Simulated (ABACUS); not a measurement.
## Run report: TiO$_{2}$, single-point calculation (part 1 of 2)

- system: TiO$_{2}$ (6 atoms in the cell)
- method: Kohn-Sham DFT of a periodic cell, PBE, PseudoDojo NC SR 0.4.1 PBE standard, no spin polarisation (ABACUS 3.10.1)

The structure derives from a Materials Project entry. It belongs to a series of runs on one base structure; here: strain_along_c = 0.

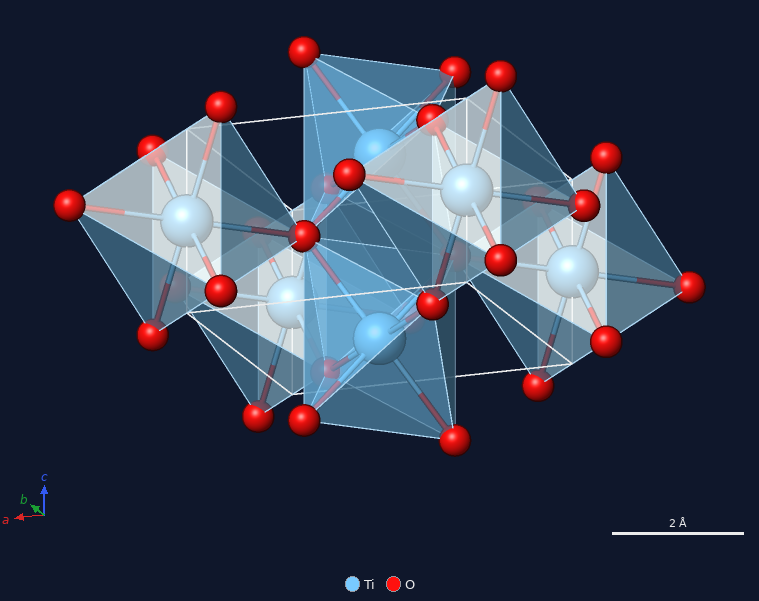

Figure 1. The input geometry (polyhedral view of the cell of the calculation, seen at an oblique angle; polyhedra are completed across the faces of the cell). An atom can appear more than once, as a periodic image.

Results in brief

```json
{"quantity": "outcome", "value": "converged"}
{"quantity": "space group (tolerance 0.01 Å)", "value": "P4₂/mnm (136)"}
{"quantity": "electrons treated", "value": "48"}
{"quantity": "free energy", "value": "−5039.2579 eV"}
{"quantity": "Fermi energy", "value": "9.998 eV"}
{"quantity": "gap on the k-point mesh", "value": "1.80 eV"}
{"quantity": "pressure", "value": "4.76 GPa"}
{"quantity": "largest force (length of the vector)", "value": "0.035 eV/Å"}
{"quantity": "hardware", "value": "4 threads of Intel Xeon @ 2.90GHz (Ice Lake), 64 GiB of memory available, shared host"}
```

Remarks

Points of doubt noted for this run: home made orbitals.

The input
```
INPUT_PARAMETERS
suffix              TiO2
calculation         scf
basis_type          lcao
pseudo_dir          ./
orbital_dir         ./
latname             st
symmetry            1
dft_functional      pbe
ecutwfc             100
pseudo_rcut         7
nspin               1
nbands              29
ks_solver           genelpa
smearing_method     fd
smearing_sigma      0.00367493
scf_thr             1e-07
scf_nmax            100
mixing_type         broyden
mixing_beta         0.7
cal_force           1
cal_stress          1
out_mul             1
out_chg             1
out_pot             2
out_elf             1
```

File STRU
```
ATOMIC_SPECIES
Ti 47.8670 Ti.upf
O 15.9990 O.upf

NUMERICAL_ORBITAL
Ti_confined-atom_7au_3s2p2d1f.orb
O_confined-atom_6au_2s2p1d.orb

LATTICE_CONSTANT
8.6924327600

LATTICE_PARAMETERS
0.6433300466

ATOMIC_POSITIONS
Direct

Ti
0.0
2
0.0000000000 0.0000000000 0.5000000000 1 1 1
0.5000000000 0.5000000000 0.0000000000 1 1 1

O
0.0
4
0.3043213200 0.3043213200 0.5000000000 1 1 1
0.1956786800 0.8043213200 0.0000000000 1 1 1
0.8043213200 0.1956786800 0.0000000000 1 1 1
0.6956786800 0.6956786800 0.5000000000 1 1 1
```

File KPT
```
K_POINTS
0
Gamma
4 4 6 0 0 0
```

Run as:
```bash
OMP_NUM_THREADS=1 mpirun -np 4 abacus > log
```

Log
```
ABACUS v3.10.1

               Atomic-orbital Based Ab-initio Computation at UStc

 ------------------------------------------------------------------------------------

 READING GENERAL INFORMATION
                           global_out_dir = OUT.TiO2/
                           global_in_card = INPUT
                               pseudo_dir = ./
                              orbital_dir = ./
                                    DSIZE = 4
                                    GSIZE = 1

 READING UNITCELL INFORMATION
                                    ntype = 2
                  lattice constant (Bohr) = 8.69243
              lattice constant (Angstrom) = 4.59984

 READING ATOM TYPE 1
                               atom label = Ti
                      L=0, number of zeta = 3
                      L=1, number of zeta = 2
                      L=2, number of zeta = 2
                      L=3, number of zeta = 1
             number of atom for this type = 2

 READING ATOM TYPE 2
                               atom label = O
                      L=0, number of zeta = 2
                      L=1, number of zeta = 2
                      L=2, number of zeta = 1
             number of atom for this type = 4

                        TOTAL ATOM NUMBER = 6
DIRECT COORDINATES
    atom                   x                   y                   z     mag                  vx                  vy                  vz
taud_Ti1            0.0000000000        0.0000000000        0.5000000000  0.0000        0.0000000000        0.0000000000        0.0000000000
taud_Ti2            0.5000000000        0.5000000000        0.0000000000  0.0000        0.0000000000        0.0000000000        0.0000000000
taud_O1            0.3043213200        0.3043213200        0.5000000000  0.0000        0.0000000000        0.0000000000        0.0000000000
taud_O2            0.1956786800        0.8043213200        0.0000000000  0.0000        0.0000000000        0.0000000000        0.0000000000
taud_O3            0.8043213200        0.1956786800        0.0000000000  0.0000        0.0000000000        0.0000000000        0.0000000000
taud_O4            0.6956786800        0.6956786800        0.5000000000  0.0000        0.0000000000        0.0000000000        0.0000000000

                          Volume (Bohr^3) = 422.53
                             Volume (A^3) = 62.6125

 Lattice vectors: (Cartesian coordinate: in unit of a_0)
                   +1                  +0                  +0
                   +0                  +1                  +0
                   +0                  +0            +0.64333
 Reciprocal vectors: (Cartesian coordinate: in unit of 2 pi/a_0)
                   +1                  -0                  +0
                   -0                  +1                  -0
                   +0                  -0            +1.55441
 The esolver type has been set to : ksdft_lcao

                PAO radial cut off (Bohr) = 7

 Read in pseudopotential file is Ti.upf
                     pseudopotential type = NC
          exchange-correlation functional = PBE
                 nonlocal core correction = 1
                        valence electrons = 12
                                     lmax = 2
                           number of zeta = 4
                     number of projectors = 6
                           L of projector = 0
                           L of projector = 0
                           L of projector = 1
                           L of projector = 1
                           L of projector = 2
                           L of projector = 2
                PAO radial cut off (Bohr) = 7

 Read in pseudopotential file is O.upf
                     pseudopotential type = NC
          exchange-correlation functional = PBE
                 nonlocal core correction = 1
                        valence electrons = 6
                                     lmax = 2
                           number of zeta = 2
                     number of projectors = 5
                           L of projector = 0
                           L of projector = 0
                           L of projector = 1
                           L of projector = 1
                           L of projector = 2
     initial pseudo atomic orbital number = 36

 SETUP THE ELECTRONS NUMBER
            electron number of element Ti = 12
      total electron number of element Ti = 24
             electron number of element O = 6
       total electron number of element O = 24
            AUTOSET number of electrons:  = 48
                           occupied bands = 24
                                   NLOCAL = 104
                                   NBANDS = 29
                                   NBANDS = 29
                                   NLOCAL = 104

%%%%%%%%%%%%%%%%%%%%%%%%%%%%%%%%%%%%%%%%%%%%%%%%%%%%%%%%%%%%%%%%%%%%%%%%%%%%%%%%%%%%%%%%%%%%%%%%%%%%%%%%%%
 Warning: the number of valence electrons in pseudopotential > 4 for Ti: [Ar] 3d2 4s2
 Pseudopotentials with additional electrons can yield (more) accurate outcomes, but may be less efficient.
 If you're confident that your chosen pseudopotential is appropriate, you can safely ignore this warning.
%%%%%%%%%%%%%%%%%%%%%%%%%%%%%%%%%%%%%%%%%%%%%%%%%%%%%%%%%%%%%%%%%%%%%%%%%%%%%%%%%%%%%%%%%%%%%%%%%%%%%%%%%%

 SETUP THE PLANE WAVE BASIS
 energy cutoff for charge/potential (unit:Ry) = 400
            fft grid for charge/potential = [ 60, 60, 36 ]
                        fft grid division = [ 5, 5, 3 ]
        big fft grid for charge/potential = [ 12, 12, 12 ]
                                     nbxx = 432
                                     nrxx = 32400

 SETUP PLANE WAVES FOR CHARGE/POTENTIAL
                    number of plane waves = 57051
                         number of sticks = 2409

 PARALLEL PW FOR CHARGE/POTENTIAL
     PROC   COLUMNS(POT)             PW
        1            603          14263
        2            603          14263
        3            601          14263
        4            602          14262
 --------------- sum -------------------
        4           2409          57051
                            number of |g| = 2881
                                  max |g| = 765
                                  min |g| = 2

----------- Double Check Mixing Parameters Begin ------------
mixing_type: broyden
mixing_beta: 0.7
mixing_gg0: 1
mixing_gg0_min: 0.1
mixing_ndim: 8
----------- Double Check Mixing Parameters End ------------

 LATTICE VECTORS: (CARTESIAN COORDINATE: IN UNIT OF A0)
                   +1                  +0                  +0
                   +0                  +1                  +0
                   +0                  +0            +0.64333
                       right hand lattice = 1
                                   NORM_A = 1
                                   NORM_B = 1
                                   NORM_C = 0.64333
                           ALPHA (DEGREE) = 90
                           BETA  (DEGREE) = 90
                           GAMMA (DEGREE) = 90

 The lattice vectors have been changed (STRU_SIMPLE.cif)

(for optimal symmetric configuration:)
                             BRAVAIS TYPE = 5
                     BRAVAIS LATTICE NAME = 05. Tetrogonal P (simple)
                                    ibrav = 5
                                    IBRAV = 5
                                  BRAVAIS = SIMPLE TETROGONAL CELL
                       LATTICE CONSTANT A = 1
                                C/A RATIO = 0.64333
Original cell was already a primitive cell.
                        ROTATION MATRICES = 16
              PURE POINT GROUP OPERATIONS = 8
                   SPACE GROUP OPERATIONS = 16
                                       C2 = 3
                                       C3 = 0
                                       C4 = 0
                                       C6 = 0
                                       S1 = 3
                                       S3 = 0
                                       S4 = 0
                                       S6 = 0
                              POINT GROUP = D_2h
               POINT GROUP IN SPACE GROUP = D_4h

 SETUP K-POINTS
                                    nspin = 1
                   Input type of k points = Monkhorst-Pack(Gamma)
                                   nkstot = 96
                       right hand lattice = 1
(for reciprocal lattice: )
                             BRAVAIS TYPE = 5
                     BRAVAIS LATTICE NAME = 05. Tetrogonal P (simple)
                                    ibrav = 5
                       right hand lattice = 1
(for k-lattice: )
                             BRAVAIS TYPE = 5
                     BRAVAIS LATTICE NAME = 05. Tetrogonal P (simple)
                                    ibrav = 5
                       right hand lattice = 1
                        ROTATION MATRICES = 16
                               nkstot_ibz = 24
K-POINTS REDUCTION ACCORDING TO SYMMETRY
     IBZ    DIRECT_X    DIRECT_Y    DIRECT_Z  WEIGHT  ibz2bz
       1  0.00000000  0.00000000  0.00000000  0.0104       0
       2  0.25000000  0.00000000  0.00000000  0.0417       1
       3  0.50000000  0.00000000  0.00000000  0.0208       2
       4  0.25000000  0.25000000  0.00000000  0.0417       5
       5  0.50000000  0.25000000  0.00000000  0.0417       6
       6  0.50000000  0.50000000  0.00000000  0.0104      10
       7  0.00000000  0.00000000  0.16666667  0.0208      16
       8  0.25000000  0.00000000  0.16666667  0.0833      17
       9  0.50000000  0.00000000  0.16666667  0.0417      18
      10  0.25000000  0.25000000  0.16666667  0.0833      21
      11  0.50000000  0.25000000  0.16666667  0.0833      22
      12  0.50000000  0.50000000  0.16666667  0.0208      26
      13  0.00000000  0.00000000  0.33333333  0.0208      32
      14  0.25000000  0.00000000  0.33333333  0.0833      33
      15  0.50000000  0.00000000  0.33333333  0.0417      34
      16  0.25000000  0.25000000  0.33333333  0.0833      37
      17  0.50000000  0.25000000  0.33333333  0.0833      38
      18  0.50000000  0.50000000  0.33333333  0.0208      42
      19  0.00000000  0.00000000  0.50000000  0.0104      48
      20  0.25000000  0.00000000  0.50000000  0.0417      49
      21  0.50000000  0.00000000  0.50000000  0.0208      50
      22  0.25000000  0.25000000  0.50000000  0.0417      53
      23  0.50000000  0.25000000  0.50000000  0.0417      54
      24  0.50000000  0.50000000  0.50000000  0.0104      58

                               nkstot now = 24
[... K-POINTS DIRECT COORDINATES: 24 rows ...]

           k-point number in this process = 24
       minimum distributed K point number = 24
[... stars of the k points ...]

[... K-POINTS CARTESIAN COORDINATES: 24 rows ...]

[... K-POINTS DIRECT COORDINATES: 24 rows ...]

 SETUP PLANE WAVES FOR WAVE FUNCTIONS
     energy cutoff for wavefunc (unit:Ry) = 100
              fft grid for wave functions = [ 60, 60, 36 ]
                    number of plane waves = 8875
                         number of sticks = 697

 PARALLEL PW FOR WAVE FUNCTIONS
     PROC   COLUMNS(POT)             PW
        1            175           2219
        2            175           2219
        3            174           2218
        4            173           2219
 --------------- sum -------------------
        4            697           8875

 SET NONLOCAL PSEUDOPOTENTIAL PROJECTORS
 SET NONLOCAL PSEUDOPOTENTIAL PROJECTORS
 max number of nonlocal projetors among all species is 6

 -------------------------------------------
 SELF-CONSISTENT
 -------------------------------------------

 SETUP SEARCHING RADIUS FOR PROGRAM TO SEARCH ADJACENT ATOMS
                  longest orb rcut (Bohr) = 7
   longest nonlocal projector rcut (Bohr) = 1.7
                     search radius (Bohr) = 17.4
              searching radius is (Bohr)) = 17.4
         searching radius unit is (Bohr)) = 8.69
                         PeriodicBoundary = 1
                        Radius(unit:lat0) = 2
                                   glayer = [ 4, 4, 5 ]
                             glayer_minus = [ 3, 3, 4 ]

Find the coordinate range of the input atom(unit:lat0).
                                  min_tau = [ -3, -3, -2.57 ]
                                  max_tau = [ 3.8, 3.8, 2.89 ]
                                BoxNumber = [ 7, 7, 9 ]

 SETUP EXTENDED REAL SPACE GRID FOR GRID INTEGRATION
                          real space grid = [ 60, 60, 36 ]
                 big cell numbers in grid = [ 12, 12, 12 ]
             meshcell numbers in big cell = [ 5, 5, 3 ]
                        extended fft grid = [ 10, 10, 16 ]
                dimension of extened grid = [ 33, 33, 45 ]
                            UnitCellTotal = 45
              Atom number in sub-FFT-grid = 6
    Local orbitals number in sub-FFT-grid = 104
                                ParaV.nnr = 75212
                                 init_chg = atomic

 LCAO ALGORITHM --------------- ION=   1  ELEC=   1--------------------------------

 Density error is 0.1701496788
----------------------------------------------------------
     Energy           Rydberg                 eV
----------------------------------------------------------
 E_KohnSham     -368.9798375906      -5020.2282383461
 E_Harris       -371.2326059957      -5050.8787249300
 E_Fermi        0.8095150229         11.0140169274
----------------------------------------------------------

 LCAO ALGORITHM --------------- ION=   1  ELEC=   2--------------------------------

 Density error is 0.424701773419
----------------------------------------------------------
     Energy           Rydberg                 eV
----------------------------------------------------------
 E_KohnSham     -365.6543216217      -4974.9822723798
 E_Harris       -345.6776863253      -4703.1862054808
 E_Fermi        0.7015832016         9.5455291624
----------------------------------------------------------

 LCAO ALGORITHM --------------- ION=   1  ELEC=   3--------------------------------

 Density error is 0.0818144002741
----------------------------------------------------------
     Energy           Rydberg                 eV
----------------------------------------------------------
 E_KohnSham     -370.4501724529      -5040.2331704427
 E_Harris       -377.0288930214      -5129.7412557240
 E_Fermi        0.8237094694         11.2071422798
----------------------------------------------------------

 LCAO ALGORITHM --------------- ION=   1  ELEC=   4--------------------------------

 Density error is 0.0533483374175
```
